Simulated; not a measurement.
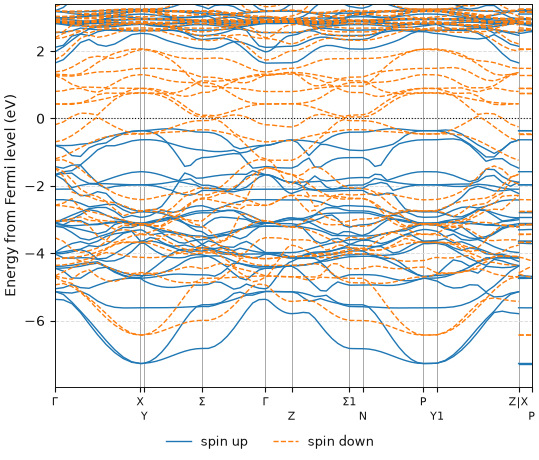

Band structure. Energies are counted from the Fermi level.

Which of these calculations gave it?
A. CsCl-type BaHg, space group Pm-3m, 2 atoms in the cell (cubic a = 4.179 Å); PBE
B. rocksalt AgI, space group Fm-3m, 2 atoms in the primitive cell (cubic a = 6.169 Å); PBEsol+U
C. La$_{2}$Fe$_{2}$Se$_{2}$O$_{3}$, space group I4/mmm (No. 139), 9 atoms in the primitive cell (a = 4.122 Å, c = 18.979 Å (tetragonal axes)); PBEsol

C. A half-metal: spin-down bands cross the Fermi level, while the spin-up bands leave a gap of 1.95 eV along the path around it. The cell's moment is 8.0 μB, a whole number as a half-metal requires. At Z the nearest levels lie 0.25 eV below and 0.43 eV above the Fermi level. A body-centred tetragonal lattice: the path Γ–X–Y–Σ–Γ–Z–Σ1–N–P–Y1–Z|X–P runs through the special points of its Brillouin zone.

PBEsol, built-in PAW, collinear spin, ferromagnetic start, no spin-orbit coupling, 9×9×9 k mesh, 420 eV cutoff, Fermi-Dirac smearing of 0.05 eV.

The run ends ferromagnetic, with 8.00 μB a cell. Semilocal functionals often make such compounds metallic where correlation or magnetic order opens a gap, which also shifts bond lengths. Spin-orbit coupling is left out, which matters for Se. The magnetic state is the one that this start led to; another may lie lower. The PAW data sets were made with another functional. The cell is at −7 GPa in this functional. The cell is a database's computed one. Bands are joined in order of energy, so crossings between the computed points show as kinks or gaps. In reduced coordinates of the cell that was run, X is (−0.5, 0.5, 0), Y is (−0.5, 0.5, −0.024), Σ is (−0.262, 0.262, −0.262), Z is (0.5, 0.5, −0.5), Σ1 is (0.262, 0.738, −0.738), N is (0, 0.5, −0.5), P is (−0.25, 0.75, −0.25) and Y1 is (0.024, 0.976, −0.5).

Run times: 3 timed runs behind this (inputs of 2 to 9 atoms) took 3.6 to 99 s of wall time each, on 1 to 4 threads of Arm Neoverse V1 or Arm Neoverse V2. Of these: PBE band structure (2 atoms), 3.6 s on 2 threads; PBEsol band structure (9 atoms), 99 s on 4 threads. Launch command of the longest: `dft run input.yaml --threads 4 --pin off --max-ram 11264MiB --backend cpu --events-out ev --progress --plain --runs-dir out`. The times give a sense of scale, and aren't a controlled comparison. The hosts were shared, so the times are rough. The program was a development build.
